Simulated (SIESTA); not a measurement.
**Energy of VO2 along an even scaling of the cell**

System: VO2 (P-1, 12 atoms in the cell).
Method: Kohn-Sham DFT of a periodic cell, vdW-DF-cx, PseudoDojo 0.4 standard, converted to PSML, spin-polarised (SIESTA 5.4.2).

The 5 runs differ only in the geometry, by an even scaling of the cell at fixed fractional positions. The structure derives from a Materials Project entry.

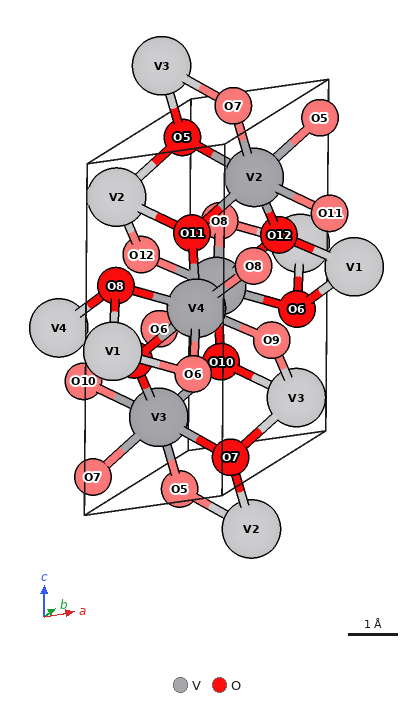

Figure 1. The structure of run 3 (ball-and-stick view of the cell of the calculation, seen slightly off an axis; neighbours outside the cell are drawn fainter; atoms are numbered from 1 in the order of the input).

## Input of run 3
```
SystemName                      VO2
SystemLabel                     VO2
NumberOfSpecies                 2
NumberOfAtoms                   12
%block ChemicalSpeciesLabel
  1  23 V
  2   8 O
%endblock ChemicalSpeciesLabel

LatticeConstant                 1.0 Ang
%block LatticeVectors
     2.9132908369     0.0000000000     0.0000000000
     1.1284203820     7.2226358940     0.0000000000
     1.2766584451    -0.0014139099     7.2538799934
%endblock LatticeVectors
AtomicCoordinatesFormat         Fractional
%block AtomicCoordinatesAndAtomicSpecies
     0.3329010000     0.8188680000     0.4814250000  1  V
     0.8263880000     0.5185210000     0.8194710000  1  V
     0.1736120000     0.4814790000     0.1805290000  1  V
     0.6670990000     0.1811320000     0.5185750000  1  V
     0.2148120000     0.6341700000     0.9461700000  2  O
     0.8240000000     0.9461110000     0.3663330000  2  O
     0.7851880000     0.3658300000     0.0538300000  2  O
     0.1760000000     0.0538890000     0.6336670000  2  O
     0.1300160000     0.2962240000     0.3805010000  2  O
     0.5186040000     0.6210170000     0.2937060000  2  O
     0.4813960000     0.3789830000     0.7062940000  2  O
     0.8699840000     0.7037760000     0.6194990000  2  O
%endblock AtomicCoordinatesAndAtomicSpecies

%block kgrid.MonkhorstPack
    6   0   0  0.0
    0   3   0  0.0
    0   0   3  0.0
%endblock kgrid.MonkhorstPack
XC.Functional                   VDW
XC.Authors                      BH
PAO.BasisSize                   DZP
PAO.EnergyShift                 0.002 Ry
Mesh.Cutoff                     800 Ry
Spin                            polarized
%block DM.InitSpin
    1   2.000
    2   2.000
    3   2.000
    4   2.000
    5   0.000
    6   0.000
    7   0.000
    8   0.000
    9   0.000
   10   0.000
   11   0.000
   12   0.000
%endblock DM.InitSpin
OccupationFunction              FD
ElectronicTemperature           0.05 eV
MaxSCFIterations                200
SCF.MustConverge                false
SCF.Mixer.Method                Pulay
SCF.Mixer.Weight                0.1
SCF.Mixer.History               10
SCF.DM.Tolerance                5.0e-05
SCF.H.Tolerance                 1.0e-03 eV
WriteForces                     true
Charge.Mulliken                 end
```

Command:
```bash
siesta VO2.fdf > VO2.out 2>&1
```

Lattice vectors (Å) and fractional positions of run 3:
```
   2.913291    0.000000    0.000000
   1.128420    7.222636    0.000000
   1.276658   -0.001414    7.253880
V   0.332901  0.818868  0.481425
V   0.826388  0.518521  0.819471
V   0.173612  0.481479  0.180529
V   0.667099  0.181132  0.518575
O   0.214812  0.634170  0.946170
O   0.824000  0.946111  0.366333
O   0.785188  0.365830  0.053830
O   0.176000  0.053889  0.633667
O   0.130016  0.296224  0.380501
O   0.518604  0.621017  0.293706
O   0.481396  0.378983  0.706294
O   0.869984  0.703776  0.619499
```

Run 2 differs from it as follows:
```diff
-     2.9132908369     0.0000000000     0.0000000000
-     1.1284203820     7.2226358940     0.0000000000
-     1.2766584451    -0.0014139099     7.2538799934
+     2.8933361638     0.0000000000     0.0000000000
+     1.1206912327     7.1731642326     0.0000000000
+     1.2679139347    -0.0014042252     7.2041943246
```

## Results, with one run withheld

| run | volume per atom (Å³) | free energy per atom, from the lowest run given (meV) | pressure (GPa) |
| --- | --- | --- | --- |
| 1 | 12.200 | 0.00 | 2.27 |
| 2 | 12.460 | ? | ? |
| 3 | 12.719 | 5.84 | −5.58 |
| 4 | 12.979 | 17.61 | −8.88 |
| 5 | 13.239 | 34.43 | −11.83 |

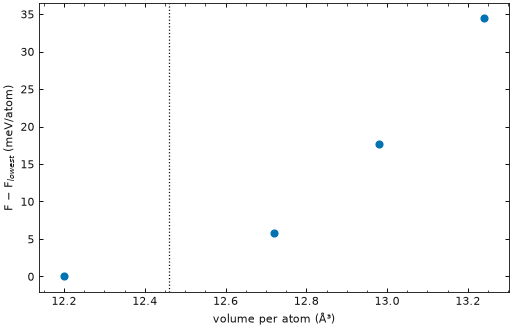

Figure 2. Free energy per atom of the runs given; the dotted line marks run 2.

What should run 2 give?

A quadratic polynomial in V^(−2/3) (the Birch–Murnaghan form), fitted to the 4 runs given, misses them by at most 0.02 meV per atom. With x = V^(−2/3) − 0.18299 Å⁻², it reads F = 7.9204 − 4111.5 x + 4.7727e+05 x² (meV per atom). At run 2 it gives −0.20 meV per atom, and the run itself gives −0.25. The slope of the fit gives a pressure −dF/dV of −1.88 GPa there, and the run prints −1.88 GPa. The fit has its minimum at 12.337 Å³ per atom, where V d²F/dV² gives 193 GPa. Cell shape and fractional positions are held, so this is the stiffness under even scaling; the relaxed bulk modulus wasn't computed.

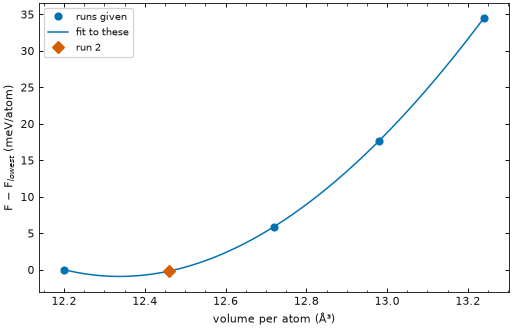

Figure 3. The fit and the withheld run.

## Some lines of the output (run 2)
```
[...]
outcell: Cell volume (Ang**3)        :    149.5186
stepf: Fermi-Dirac step function
siesta: Etot    =    -11587.436435
siesta: FreeEng =    -11587.495431
        iscf     Eharris(eV)        E_KS(eV)     FreeEng(eV)     dDmax    Ef(eV) dHmax(eV)
siesta: E_KS(eV) =           -11636.6602
siesta: E_KS - E_eggbox =    -11636.6602
siesta: Etot    =    -11636.660154
siesta: FreeEng =    -11636.711120
siesta:         Fermi =      -6.862597
siesta: Cell volume =        149.518554 Ang**3
    Orbital volume contribution        =           8.711079 eV
```

Notes on the run: xc_check: WARNING: Pseudopotential generated with GGA PBE functional. Points of doubt noted for this run: mulliken charges of long orbitals. With a small basis of atomic orbitals these values can differ much from converged plane-wave results.

Run times: 5 timed runs behind this (vdW-DF-cx single point; inputs of 12 atoms) needed 9.9 to 11 min of wall time each (median 11 min), on one thread of Arm Neoverse V1. The hosts were shared with other jobs, which can slow a run.
